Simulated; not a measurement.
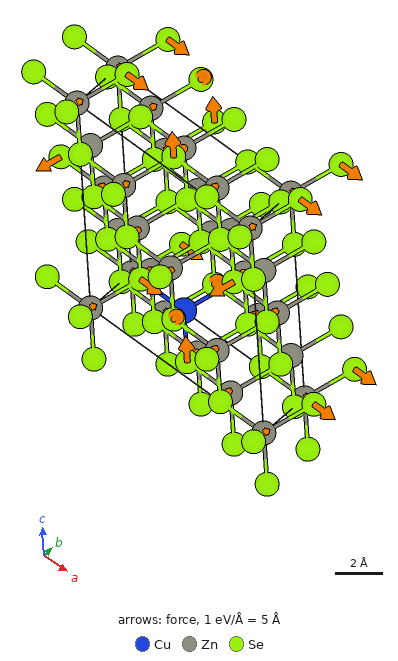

Starting geometry of a defect cell of composition Zn15CuSe16 with the computed forces as orange arrows. The picture is a ball-and-stick view of the cell of the calculation, seen slightly off an axis.

Case: Cu on a Zn site (a), charge +0, atoms relaxed at the host's cell.

All numbers below come from an electronic-structure code, DFT PBE, scalar-relativistic, plane waves, PAW.

The input:
```yaml
crystal:
  lattice:
    - [-5.7317611754, 5.7317611754, -5.7317611754]
    - [5.7317611754, -5.7317611754, -5.7317611754]
    - [-5.7317611754, -5.7317611754, 5.7317611754]
  atoms:
    - { symbol: Cu, position: [0.5, 0.25, 0.25], spin: 2.0 }
    - { symbol: Zn, position: [0.25, 0.25, 0.5] }
    - { symbol: Zn, position: [0.0, 0.25, 0.75] }
    - { symbol: Zn, position: [0.75, 0.0, 0.25] }
    - { symbol: Zn, position: [0.75, 0.25, 0.0] }
    - { symbol: Zn, position: [0.5, 0.0, 0.5] }
    - { symbol: Zn, position: [0.25, 0.0, 0.75] }
    - { symbol: Zn, position: [0.0, 0.75, 0.25] }
    - { symbol: Zn, position: [1.0, 1.0, 1.0] }
    - { symbol: Zn, position: [0.75, 0.75, 0.5] }
    - { symbol: Zn, position: [0.5, 0.75, 0.75] }
    - { symbol: Zn, position: [0.25, 0.5, 0.25] }
    - { symbol: Zn, position: [0.25, 0.75, 0.0] }
    - { symbol: Zn, position: [0.0, 0.5, 0.5] }
    - { symbol: Zn, position: [0.75, 0.5, 0.75] }
    - { symbol: Zn, position: [0.5, 0.5, 0.0] }
    - { symbol: Se, position: [0.5, 0.0, 0.25] }
    - { symbol: Se, position: [0.25, 0.0, 0.5] }
    - { symbol: Se, position: [0.0, 0.0, 0.75] }
    - { symbol: Se, position: [0.75, 0.75, 0.25] }
    - { symbol: Se, position: [0.75, 0.0, 0.0] }
    - { symbol: Se, position: [0.5, 0.75, 0.5] }
    - { symbol: Se, position: [0.25, 0.75, 0.75] }
    - { symbol: Se, position: [0.0, 0.5, 0.25] }
    - { symbol: Se, position: [0.0, 0.75, 0.0] }
    - { symbol: Se, position: [0.75, 0.5, 0.5] }
    - { symbol: Se, position: [0.5, 0.5, 0.75] }
    - { symbol: Se, position: [0.25, 0.25, 0.25] }
    - { symbol: Se, position: [0.25, 0.5, 0.0] }
    - { symbol: Se, position: [0.0, 0.25, 0.5] }
    - { symbol: Se, position: [0.75, 0.25, 0.75] }
    - { symbol: Se, position: [0.5, 0.25, 0.0] }
  host:
    lattice:
      - [0.0, 2.8658805877, 2.8658805877]
      - [2.8658805877, 0.0, 2.8658805877]
      - [2.8658805877, 2.8658805877, 0.0]
    atoms:
      - { symbol: Zn, position: [0.0, 0.0, 0.0] }
      - { symbol: Se, position: [0.75, 0.75, 0.75] }
basis:
  ecutwfc: 420
  xc_grid: 2
kpoints:
  mp_grid: { grid: [2, 2, 2], shift: [0.5, 0.5, 0.5] }
hamiltonian:
  xc: pbe
scf:
  occupations: { method: gaussian, width: 0.01 }
output:
  forces: true
  stress: false
  eigenvalues: true
  populations: true
  charged_corrections:
    defect_position: [0.5, 0.25, 0.25]
    epsilon: [[10.789, 0.0, 0.0], [0.0, 10.789, 0.0], [0.0, 0.0, 10.789]]
  write_density: true
  write_potential: true
  elf: true
  volumetric_format: npy
magnetization:
  spin_polarized: true
relax:
  adjacent_minimum: "off"
  f_tol: 0.025
  max_steps: 45
```

Command:
```bash
dft run input.yaml --threads 4 --pin off --max-ram 10240MiB --backend cpu --events-out ev --progress --plain --runs-dir out
```

What follows when this structure is relaxed?

Answer. It isn't relaxed: the largest force vector, on Se atoms, is 0.25 eV/Å. The atoms end up moving mostly along the starting forces (cosine between the two patterns 0.96). The energy falls by 30.6 meV per cell of the calculation in 2 geometry steps. Largest force component: 0.15 eV/Å at the start, 0.0051 eV/Å at the end. The largest moves, 0.044 Å, are those of Se17, Se26, Se28 and Se32. Se28 goes along +a. Largest moves by element: Se 0.044 Å, Zn 0.019 Å. Cu stays in place. The cell doesn't change. Some distances before and after: Cu1–Se17 2.482 → 2.438 Å, Zn10–Se19 2.482 → 2.490 Å, Zn10–Se26 2.482 → 2.478 Å.

Cost: the PBE relaxation behind this (32 atoms in its input) needed 2.9 min of wall time on 4 threads of Intel Xeon Platinum 8488C (Sapphire Rapids), with a peak memory of 4 GiB. The machine was shared with other jobs. The program was a development build.
